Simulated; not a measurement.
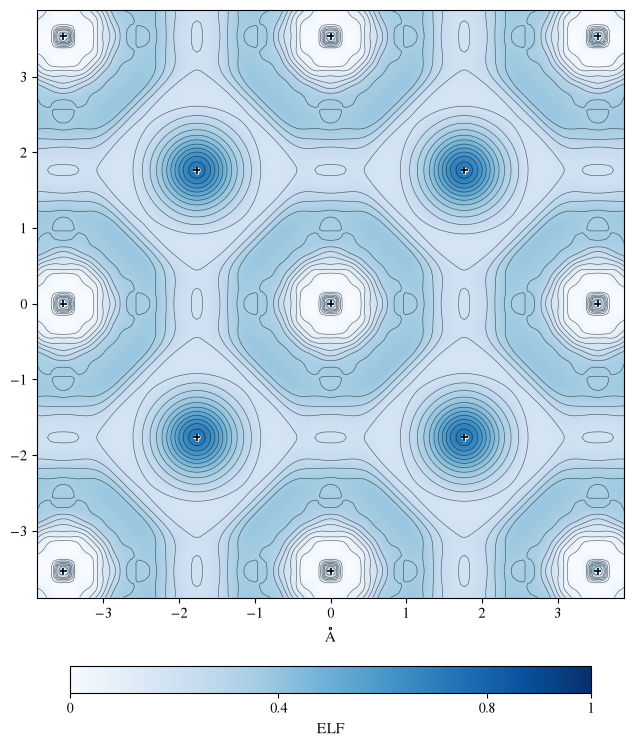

The electron localisation function on a plane through atoms (crosses mark nuclei in the plane).

Level of theory: Kohn-Sham DFT of a periodic cell, PBE, built-in PAW.

Candidates:
A. InP, a = 4.17 Å, b = 4.17 Å, c = 6.84 Å, α = 90.00°, β = 90.00°, γ = 120.00°. Space group P6₃mc; a cell that goes back to a database of computed crystals (as listed there, or changed since), not necessarily the ambient phase.
B. Ni$_{3}$Ge, a = 3.53 Å, b = 3.53 Å, c = 3.53 Å, α = 90.00°, β = 90.00°, γ = 90.00°. Space group Pm-3m; a cell that goes back to a database of computed crystals (as listed there, or changed since), not necessarily the ambient phase; computed pressure about 8 GPa in this cell; the program warned that a starting moment wasn't kept; spin-polarised, but the moments vanished.
C. BN, a = 3.63 Å, b = 3.63 Å, c = 3.63 Å, α = 90.00°, β = 90.00°, γ = 90.00°. Space group F-43m; a cell that goes back to a database of computed crystals (as listed there, or changed since), not necessarily the ambient phase.

> Which system is this?

Candidate B: Ni$_{3}$Ge on the (010) plane of the conventional cell, which holds Ge and Ni. Ni–Ge (2.50 Å): the ELF is about 0.35 at the midpoint.

Wall-clock times: PBE single point (2 runs, 2 to 4 atoms), 1.1 to 8.8 s each; PBE band structure (4 atoms), 9.7 s. They ran on 2 threads of Intel Xeon at 2.7 GHz. Each time covers all that its run computed. The hosts were shared, so the times are rough. The program was a development build.
